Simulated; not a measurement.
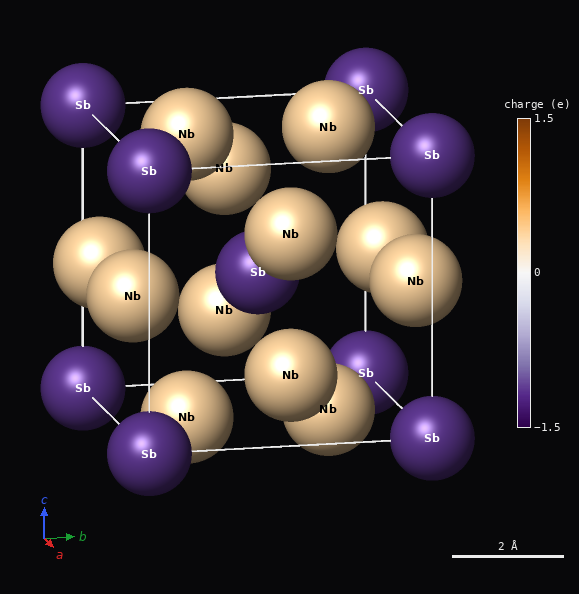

The crystal in a spheres-only representation, seen slightly off an axis. Atoms at the boundary of the simulation cell (the box) are drawn once for each face, edge or corner they touch. The atoms of this Nb3Sb cell are coloured by their Bader charge.

Method used: unnamed code, DFT, PAW plane waves, r2SCAN. It ran with an energy cutoff of 500 eV, k-points on a 7×7×7 grid, Fermi-Dirac smearing of 0.1 eV, no spin polarisation.

### What do the colours say about charge transfer?

Most positive: Nb; most negative: Sb. Charges: about Nb +0.4 e; Sb -1.1 e.

The model is a structure as deposited in the Crystallography Open Database, scaled to 99.4 % of the listed volume; its atoms and cell weren't optimised. The program was used for an electronic-structure calculation on it.

Cost: the run behind this (8 atoms in its input) took 88 s of wall time on one thread (processor not recorded). The program was a development build.
